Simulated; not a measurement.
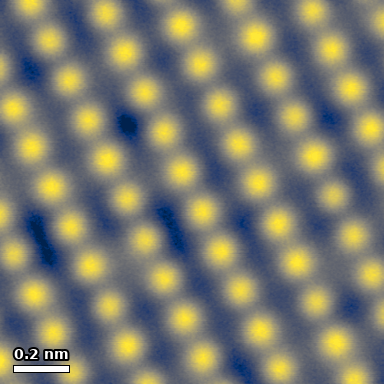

An image along [110] of one of the structures below (computed or model cells, partly hypothetical, each in its standard cell). Simulated as the projected potential of neutral atoms (B = 0.3 Å²) blurred by a 0.82 Å probe, the thin-sample limit of integrated differential phase contrast. The display is stretched by a gamma of 0.65; percentages refer to the linear signal. Shot noise, a slight drift and the speckle of an amorphous layer were added.

A. W
Space group Im-3m (No. 229). a = 3.220 Å, b = 3.220 Å, c = 3.220 Å, α = 90.00°, β = 90.00°, γ = 90.00°
```csv
atom,site,symmetry,x,y,z
W,2a,m-3m,0.0000,0.0000,0.0000
```

B. W
Space group Pm-3n (No. 223). a = 5.078 Å, b = 5.078 Å, c = 5.078 Å, α = 90.00°, β = 90.00°, γ = 90.00°
```tsv
atom	site	symmetry	x	y	z
W	2a	m-3.	0.0000	0.0000	0.0000
W	6c	-4m.2	0.0000	0.5000	0.2500
```

C. W
Space group P6_3/mmc (No. 194). a = 2.765 Å, b = 2.765 Å, c = 9.831 Å, α = 90.00°, β = 90.00°, γ = 120.00°
| atom | site | symmetry | x | y | z |
| --- | --- | --- | --- | --- | --- |
| W | 2a | -3m. | 0.0000 | 0.0000 | 0.0000 |
| W | 2c | -6m2 | 0.3333 | 0.6667 | 0.2500 |

D. W
Space group P6_3/mmc (No. 194). a = 2.777 Å, b = 2.777 Å, c = 4.948 Å, α = 90.00°, β = 90.00°, γ = 120.00°
```tsv
atom	site	symmetry	x	y	z
W	2c	-6m2	0.3333	0.6667	0.2500
```

Which structure was imaged?

A, W. Along [110] the projected cells are A 1.61 × 2.28 Å, 90°; B 2.54 × 3.59 Å, 90°; C 2.39 × 9.83 Å, 90°; D 2.41 × 4.95 Å, 90°. The image repeats as A does.

Structure A: the input geometry of an electronic-structure calculation (not necessarily at equilibrium).

Cost: 4 timed runs behind this needed 4.7 s to 2.5 min of wall time each, on 1 to 2 threads of Intel Xeon Platinum 8259CL (Skylake/Cascade Lake), where recorded. Launch command of the longest: `dft run input.yaml --threads 1 --pin off --max-ram 3584MiB --backend cpu --events-out ev --progress --plain --runs-dir out`. Some hosts were shared, and the program was a development build.
